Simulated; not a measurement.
System: KRb₂CrF₆, space group Fm-3m (No. 225).

Starting cell:
```
K Rb Cr F
1.0
     0.00000    4.48465    4.48465
     4.48465    0.00000    4.48465
     4.48465    4.48465    0.00000
K Rb Cr F
1 2 1 6
Direct
  0.50000 0.50000 0.50000
  0.25000 0.25000 0.25000
  0.75000 0.75000 0.75000
  0.00000 0.00000 0.00000
  0.78440 0.21560 0.21560
  0.21560 0.78440 0.21560
  0.21560 0.78440 0.78440
  0.78440 0.21560 0.78440
  0.21560 0.21560 0.78440
  0.78440 0.78440 0.21560
```

Input of one of the runs behind the figure:
```
crystal:
  lattice:
    - [0.0, 4.4085, 4.4085]
    - [4.4085, 0.0, 4.4085]
    - [4.4085, 4.4085, 0.0]
  atoms:
    - { symbol: K, position: [0.5, 0.5, 0.5] }
    - { symbol: Rb, position: [0.25, 0.25, 0.25] }
    - { symbol: Rb, position: [0.75, 0.75, 0.75] }
    - { symbol: Cr, position: [0.0, 0.0, 0.0], spin: 2.62 }
    - { symbol: F, position: [0.78, 0.22, 0.22] }
    - { symbol: F, position: [0.22, 0.78, 0.22] }
    - { symbol: F, position: [0.22, 0.78, 0.78] }
    - { symbol: F, position: [0.78, 0.22, 0.78] }
    - { symbol: F, position: [0.22, 0.22, 0.78] }
    - { symbol: F, position: [0.78, 0.78, 0.22] }
basis:
  ecutwfc: 420
kpoints:
  mp_grid: { grid: [6, 6, 6] }
hamiltonian:
  xc: pbe
scf:
  occupations: { method: gaussian, width: 0.02 }
output:
  forces: true
  stress: true
  eigenvalues: true
  populations: true
  write_density: true
  write_potential: true
  elf: true
  volumetric_format: npy
magnetization:
  spin_polarized: true
relax:
  adjacent_minimum: "off"
  f_tol: 0.005
  max_steps: 80
  cell: { stress_tol: 0.05 }
```

Launched with:
```bash
dft run input.yaml --threads 2 --pin off --max-ram 5120MiB --backend cpu --events-out ev --progress --plain --runs-dir out
```

Calculation: third-order Birch-Murnaghan fit to density functional energies at scaled volumes of the given relaxed cell, shape and atoms relaxed at each volume (as far as symmetry leaves them free); energies count from the fitted minimum; plane waves with PAW datasets, Γ-centred k mesh. Level: PBE, collinear spin. The state reached is ferromagnetic.

wave cutoff 420 eV; k mesh 6×6×6; occupations Gaussian; smearing width 0.02 eV.

Describe the result: the energy above the minimum and pressure against volume. The volume takes the values 15.874, 16.416, 16.957, 17.498, 18.039, 18.580, 19.121, 19.843 Å³/atom.

A third-order Birch–Murnaghan fit gives V0 = 18.04 Å³/atom, B0 = 34.9 GPa and B′ = 5.6. The energy above the minimum is 37.5 meV/atom at volume 15.874 Å³/atom and 15.9 meV/atom at 19.843 Å³/atom; the lowest computed point is at volume 18.039 Å³/atom (0.0 meV/atom). The pressure falls from 6.36 GPa at volume 15.874 Å³/atom to −2.55 GPa at 19.843 Å³/atom, and changes sign near 18.04 Å³/atom.

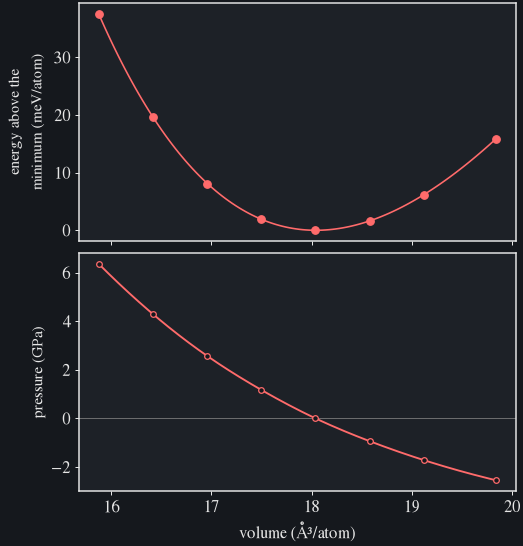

Caveats: another magnetic order may lie lower.

Wall time of the runs with 10 atoms in the input, where recorded: PBE relaxation (7 runs), 56 to 71 s each; PBE cell relaxation, 2.6 min. They ran on 2 threads of AMD EPYC (Zen 3). Each time covers all that its run computed. The hosts were shared with other jobs. The program was a development build.
